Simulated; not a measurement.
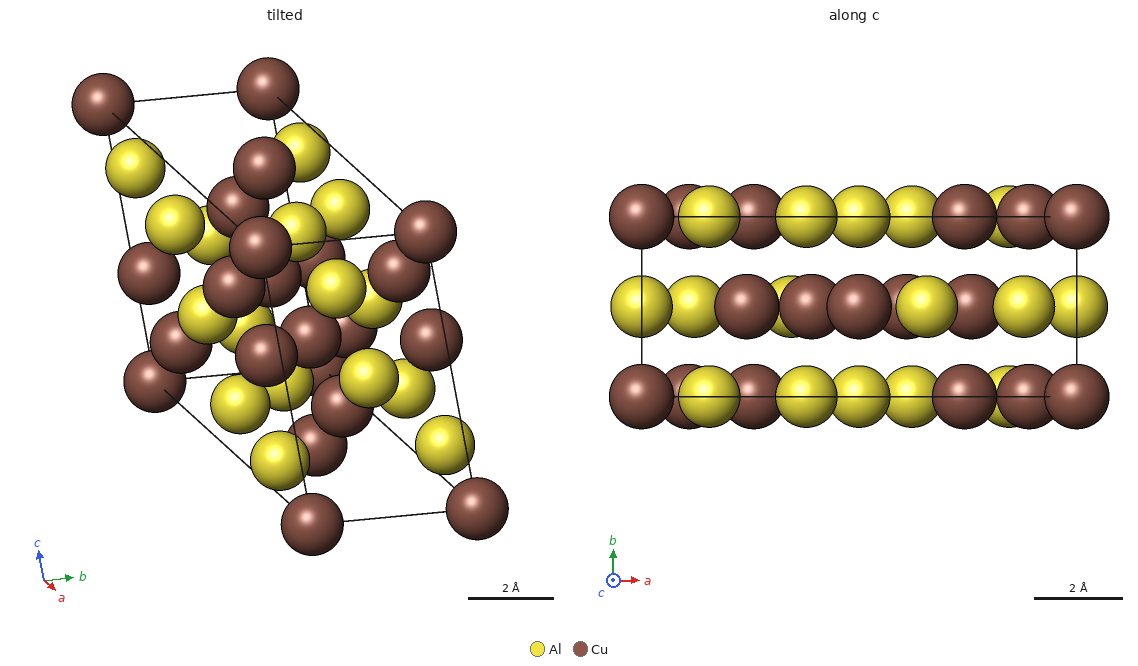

Shown here is a spheres-only view of the crystal, taken slightly off an axis and along the c axis. The parallelepiped is the conventional unit cell. Cell: a = 12.10 Å, b = 4.10 Å, c = 6.94 Å, α = 90.00°, β = 124.93°, γ = 90.00°.

The initial geometry was a structure as deposited in the Crystallography Open Database. Earlier steps of the study may have refined or changed the cell and positions. It was the input of a calculation with the program.

What is this?

Answer. The solid is AlCu. Space group C2/m (No. 12), lattice base-centred monoclinic. Content of the cell: 10 Al, 10 Cu (Z = 10).

Electronic-structure method: DFT PBE, scalar-relativistic, plane waves, PAW. Parameters: a kinetic-energy cutoff of 420 eV, k-points about 0.17 Å⁻¹ apart, Gaussian smearing of 0.1 eV, no spin polarisation.

Is it conducting or gapped at this level?

Answer. No gap: in this calculation bands cross the Fermi level.

Give the Bader charge of each element.

Answer. Al +1.19 to +1.32 e; Cu -1.41 to -1.13 e.

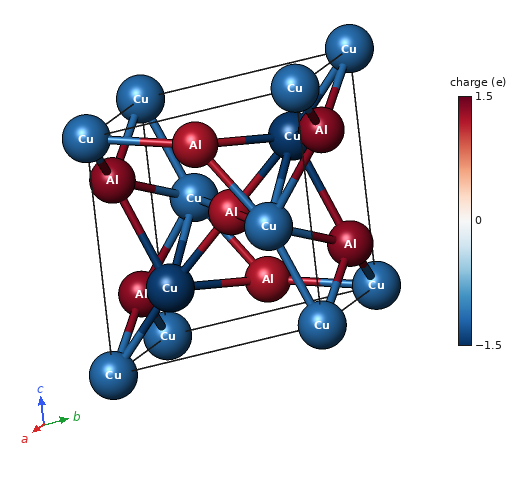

The atoms coloured by those charges. The run's cell of 10 atoms is drawn in a reduced setting, so axes and origin can differ from the first picture.

Is the structure relaxed at this level of theory?

Answer. Yes. The largest force is 0.01 eV/Å. The pressure is 0.0 GPa, close to zero.

Cost: the PBE single point behind this (10 atoms in its input) took 2.5 min of wall time on 4 threads of Arm Neoverse V2, with a peak memory of 2.8 GiB. Launch command: `dft run input.yaml --threads 4 --pin off --max-ram 8192MiB --backend cpu --events-out ev --progress --plain --runs-dir out`. The host was shared, so the time is rough. The program was a development build.
